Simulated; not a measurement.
# Calculations on SnSe₂

## 1. A change

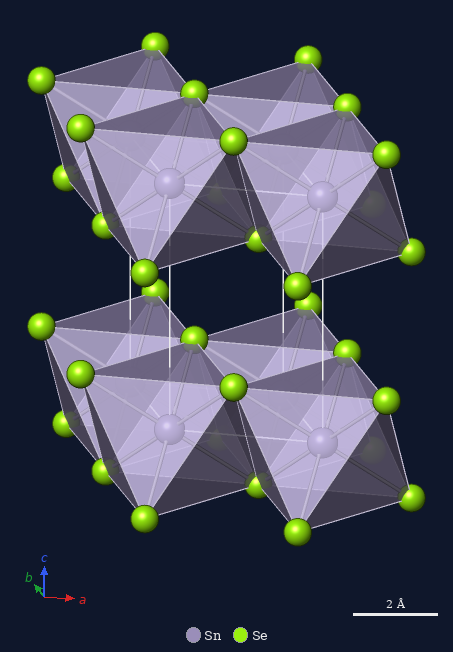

This is solid SnSe2 (built on the measured structure type). Style: polyhedral. Shown: the cell of the calculation, from a free direction.

Level of theory: DFT, PBE, plane waves, PAW. Settings: plane-wave cutoff 420 eV; k-point mesh 12 × 12 × 4; occupations fermi dirac; smearing width 0.02 eV; no spin polarisation.

The variant: The cell is strained by −5.6 % along c and none across it (volume −5.6 %) and the Se atoms are displaced by 0.08 Å relative to the cell: Se2 0.08 Å along +c. No relaxation follows.

Input
```yaml
crystal:
  lattice:
    - [3.825163835, 0.0, 0.0]
    - [-1.9125819175, 3.3126890547, 0.0]
    - [0.0, 0.0, 5.8758502116]
  atoms:
    - { symbol: Sn, position: [0.0, 0.0, 0.0] }
    - { symbol: Se, position: [0.3333333333, 0.6666666667, 0.2660809165] }
    - { symbol: Se, position: [0.6666666667, 0.3333333333, 0.7339190835] }
kpoints:
  mp_grid: { grid: [12, 12, 4] }
  band_path:
    path:
      - [0.0, 0.0, 0.0]
      - [0.5, 0.0, 0.0]
      - [0.3333333333, 0.3333333333, 0.0]
      - [0.0, 0.0, 0.5]
      - [0.5, 0.0, 0.5]
      - [0.3333333333, 0.3333333333, 0.5]
      - [-0.067708, 0.135417, 0.0]
      - [0.0, 0.427083, 0.333333]
    npoints: 1
hamiltonian:
  xc: pbe
scf:
  occupations: { method: fermi_dirac, width: 0.02 }
  n_extra_bands: 4
output:
  forces: true
  stress: true
  eigenvalues: true
  write_density: true
  write_potential: true
  elf: true
  volumetric_format: npy
```

Command:
```bash
dft run input.yaml --threads 4 --pin off --max-ram 4608MiB --backend cpu --events-out ev --progress --plain --runs-dir out
```

**What is the effect?**

The energy rises by 22.5 meV per atom. The pressure goes from 2.9 to 4.5 GPa. The principal stresses (compression positive) are 5.2 GPa along c and 4.1 GPa across it. The largest forces, 0.29 eV/Å, act on Se2 and Se3; on Se2 it points along +c. The forces point along the displacements, not back (cosine 1.00). Among the bonded contacts that change: Se–Sn 2.713 → 2.706 Å. The space group stays P-3m1 (No. 164).

Drawn alike, the variant:

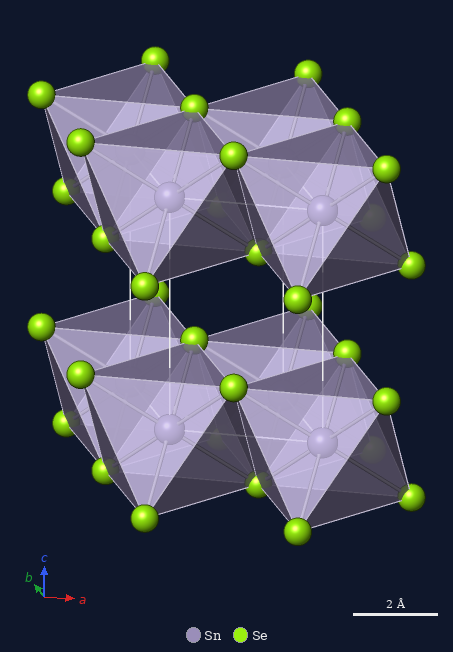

## 2. A change

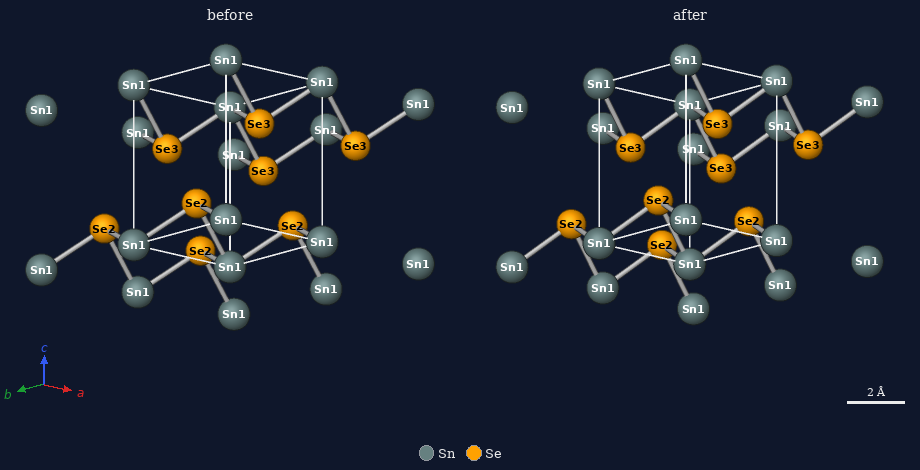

Left: crystalline SnSe$_{2}$ (built on the measured structure type). Right: the same structure after one change, at the same scale. A ball-and-stick model of the cell of the calculation, repeated 2 × 2 × 1 with one cell outlined, seen from a free direction.

Computed with DFT, HSE06, plane waves, PAW. Settings: plane-wave cutoff 420 eV; k-point mesh 6 × 6 × 4; occupations fixed; no spin polarisation.

Question: What was changed?

Answer: The cell is strained by 0.0 % along c and −5.7 % across it (volume −11.2 %) and the Se atoms are displaced by 0.06 Å relative to the cell: Se2 0.06 Å along +c. No relaxation follows.

Question: And its effect?

Answer: It costs 100 meV per atom. The pressure goes from 0.1 to 7.9 GPa. The principal stresses (compression positive) are 1.9 GPa along c and 10.9 GPa across it. The largest forces, 0.19 eV/Å, act on Se2 and Se3; on Se2 it points along −c. The forces point straight back along the displacements (cosine −1.00). Near-neighbour distances before and after: Se–Sn 2.713 → 2.649 Å. The space group stays P-3m1 (No. 164).

## 3. Distortion

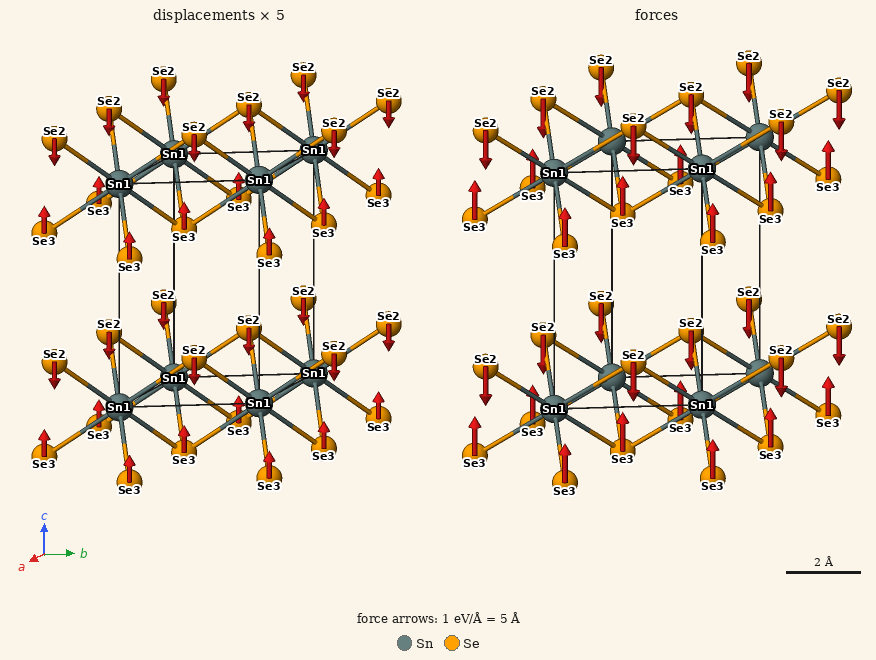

Left: crystalline SnSe2 (built on the measured structure type), with red arrows for the displacements applied to it (without the part that the change of the cell carries along). Right: the displaced structure with the computed forces. Besides, all lengths are scaled by +5.8 % (volume +18.3 %). The picture is a ball-and-stick view of the cell of the calculation, seen slightly off an axis.

Level of theory: DFT, HSE06, plane waves, PAW. Set-up: plane-wave cutoff 420 eV; k-point mesh 6 × 6 × 4; occupations fixed; no spin polarisation.

### How do the forces relate to the distortion?

The Se atoms are displaced by 0.15 Å relative to the cell: Se2 0.15 Å along −c. No relaxation follows. It costs 52.8 meV per atom. The pressure goes from 0.1 to −4.4 GPa. The principal stresses (compression positive) are −1.2 GPa along c and −6.0 GPa across it. The largest forces, 0.22 eV/Å, act on Se2 and Se3; on Se2 it points along −c. The forces point along the displacements, not back (cosine 1.00). Among the bonded contacts that change: Se–Sn 2.713 → 2.782 Å. The space group stays P-3m1 (No. 164).

Wall times with 3 atoms in the input: PBE single point (2 runs), 6.3 to 6.5 s each; HSE06 single point (3 runs), 3.6 to 4.8 min each. They ran on 4 threads of Intel Xeon at 2.5 GHz (Skylake/Cascade Lake). The times give a sense of scale, and aren't a controlled comparison. The hosts were shared, so the times are rough. The program was a development build.
